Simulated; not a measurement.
InSe: several calculations on one system

### Relaxation

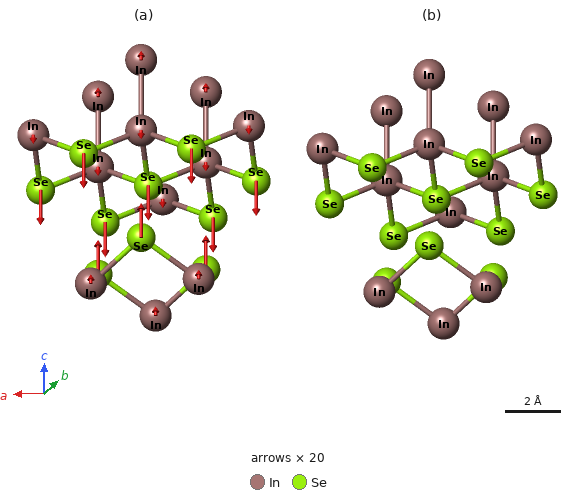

The structure of crystalline InSe (set up in R3m) before (left) and after (right) a relaxation, at one scale. The red arrows give the displacements (the part carried along by the change of the cell is left out), magnified 20 times.

The picture is a ball-and-stick view of the atoms within 5.0 Å of the atom that moves most (axes of the conventional cell (3 times the calculation's cell)), seen from a free direction. Lengths and directions refer to the drawn axes.

Level of theory: DFT PBEsol+D3(BJ), scalar-relativistic, plane waves, PAW.

The input:
```yaml
crystal:
  lattice:
    - [1.9999996503, 1.1547003365, 8.31667]
    - [-1.9999996503, 1.1547003365, 8.31667]
    - [0.0, -2.309400673, 8.31667]
  atoms:
    - { symbol: In, position: [0.0, 0.0, 0.0] }
    - { symbol: In, position: [0.1122, 0.1122, 0.1122] }
    - { symbol: Se, position: [0.6155, 0.6155, 0.6155] }
    - { symbol: Se, position: [0.83, 0.83, 0.83] }
basis:
  ecutwfc: 420
kpoints:
  mp_grid: { grid: [12, 12, 12] }
hamiltonian:
  xc: pbesol
  dispersion: d3bj
scf:
  occupations: { method: gaussian, width: 0.01 }
output:
  forces: true
  stress: true
  eigenvalues: true
relax:
  adjacent_minimum: "off"
  f_tol: 0.005
  max_steps: 80
  cell: { stress_tol: 0.05 }
```

Run as
```bash
dft run input.yaml --threads 1 --pin off --max-ram 2560MiB --backend cpu --events-out ev --progress --plain --runs-dir out
```

Question: Summarise the run.

Answer: The energy falls by 7.2 meV per atom in 5 accepted moves (7 points after the start). Largest force component: 0.14 eV/Å at the start, 0.0017 eV/Å at the end. Pressure: −1.41 GPa at the start and 0.00 GPa at the end. The line search rejected the trial step at point 4 of the run, counted from 0. At 1 point the geometry stayed and the basis and grid were re-selected for the new cell (energy shift of 0.3 meV per atom at most each time). The largest moves relative to the cell, 0.069 Å, are those of Se3 and Se4. Se3 goes along −c. Largest moves by element: Se 0.069 Å, In 0.018 Å. The volume changes by −5.0 %, with a = b 4.000 → 3.961 Å (−1.0 %), c 24.950 → 24.183 Å (−3.1 %). Some distances before and after: In1–In2 2.799 → 2.749 Å, In2–Se4 2.638 → 2.624 Å, In1–Se3 2.639 → 2.625 Å. The space group stays R3m (No. 160). The run took 7.9 min on 1 thread of Intel(R) Xeon(R) Platinum 8488C (Sapphire Rapids) (shared host), peak memory 0.83 GiB.

### Relaxation

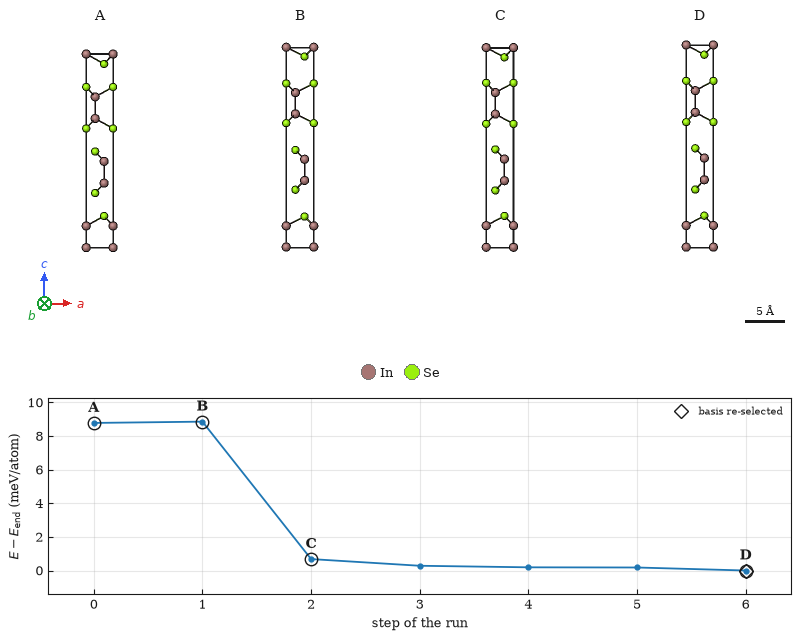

Frames of a relaxation of solid InSe (built on the database_160 type), marked on the history of the run. The picture is a ball-and-stick view of the conventional cell (3 times the calculation's cell), seen along the b axis. Lengths and directions refer to the drawn axes.

Case: structure reported for this formula (R3m, No. 160).

Level of theory: DFT r2SCAN, scalar-relativistic, plane waves, PAW. Settings: plane-wave cutoff 500 eV; k-point mesh 12 × 12 × 12; occupations gaussian; smearing width 0.02 eV; no spin polarisation; cell and atoms relaxed; force threshold 0.01 eV/Å; at most 80 steps.

### What happens along the run?

The largest moves relative to the cell, 0.14 Å, are those of Se atoms. Largest moves by element: Se 0.14 Å, In 0.06 Å. Cell: a = b 4.000 → 4.044 Å (+1.1 %), c 24.950 → 26.058 Å (+4.4 %). Volume +6.7 %. Near-neighbour distances that change, for instance: In–Se 2.639 → 2.652 Å. The space group stays R3m (No. 160). Over 5 accepted moves (6 points after the start) the energy falls by 8.8 meV per atom. Largest force component: 0.09 eV/Å at the start, 0.00058 eV/Å at the end. The pressure goes from 1.24 to 0.01 GPa. The SCF was repeated once at an unchanged geometry on a basis and grid sized afresh for the cell, which shifted the energy by 0.2 meV per atom at most. The run took 7.6 min on 1 thread of Intel(R) Xeon(R) 6975P-C (Granite Rapids) (shared host), peak memory 1.2 GiB. From step 0 to 1: Se atoms move most (0.20 Å), volume +8.4 %, energy +0.1 meV per atom. From step 1 to 2: Se atoms move most (0.09 Å), volume −1.9 %, energy −8.2 meV per atom. From step 2 to 6: Se atoms move most (0.02 Å), volume +0.4 %, energy −0.7 meV per atom.

| step | E − E(0), meV/atom | largest force component, eV/Å | pressure, GPa | volume, Å³/atom | note |
| --- | --- | --- | --- | --- | --- |
| 0 | 0.00 | 0.0896 | 1.24 | 28.810 |  |
| 1 | 0.08 | 0.2408 | 0.35 | 31.223 |  |
| 2 | -8.10 | 0.0702 | -0.13 | 30.615 |  |
| 3 | -8.50 | 0.0022 | 0.05 | 30.540 |  |
| 4 | -8.59 | 0.0022 | 0.02 | 30.670 |  |
| 5 | -8.60 | 0.0006 | 0.00 | 30.749 |  |
| 6 | -8.78 | 0.0006 | 0.01 | 30.749 | same geometry, new basis |

Limits of the set-up: layers or molecules are held without a dispersion correction, so any spacing between them is unreliable.

### Scan

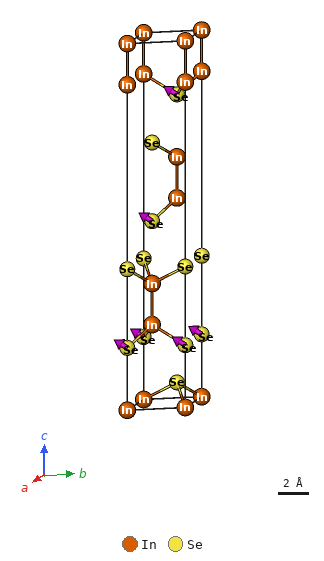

Solid InSe (R3m): Se4 (one in each cell of 4 atoms) is moved towards the nearest copy of atom 2 (In) at 2.638 Å, all else fixed. The picture shows the reference cell. The purple arrows give the direction of positive displacement. A ball-and-stick model of the conventional cell (3 times the calculation's cell), seen slightly off an axis. Lengths and directions refer to the drawn axes.

These are results of an electronic-structure code, DFT PBEsol, scalar-relativistic, plane waves, PAW, not measurements. Settings: plane-wave cutoff 420 eV; k-point mesh 12 × 12 × 12; occupations gaussian; smearing width 0.03 eV; no spin polarisation. Energies (free energies at the smearing named) are counted from the cell as listed in its source, which wasn't relaxed.

```xyz
4
Lattice="2.0000 1.1547 8.3167 -2.0000 1.1547 8.3167 0.0000 -2.3094 8.3167" Properties=species:S:1:pos:R:3 pbc="T T T"
In    0.0000    0.0000    0.0000
In    0.0000    0.0000    2.7994
Se    0.0000    0.0000   15.3567
Se    0.0000    0.0000   20.7085
```

Question: Give the energy at each point (the displacement: −0.1000, −0.0750, −0.0500, −0.0250, 0.0000, 0.0250, 0.0500, 0.0750, 0.0875, 0.1000 Å).

Answer:
```tsv
displacement (Å)	ΔE (meV/cell)
−0.1000	24.5
−0.0750	14.2
−0.0500	6.4
−0.0250	1.6
0.0000	0.0
0.0250	2.0
0.0500	7.9
0.0750	18.1
0.0875	25.0
0.1000	33.2
```

The lowest computed point lies at the displacement 0.00 Å (0.0 meV/cell). At the ends of the scan the energy is 24.5 meV/cell (−0.10 Å) and 33.2 meV/cell (0.10 Å). The curvature at zero is about 5.7 eV/Å². The well is lopsided: at ±0.1000 Å the energy is 1.4 times higher on the positive side. At the highest point the shortest interatomic distance is 2.54 Å, against 2.64 Å in the reference. The distortion takes the space group from R3m to Cm.

As a plot:

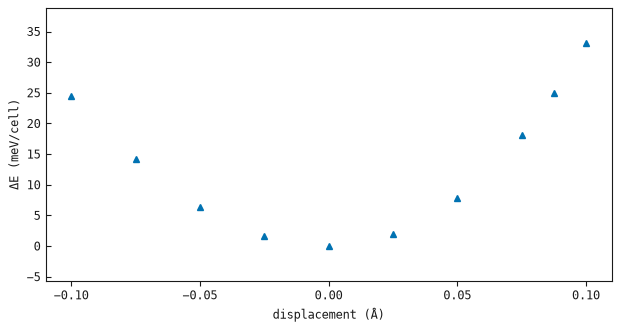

Limits of the set-up: layers or molecules are held without a dispersion correction, so any spacing between them is unreliable.
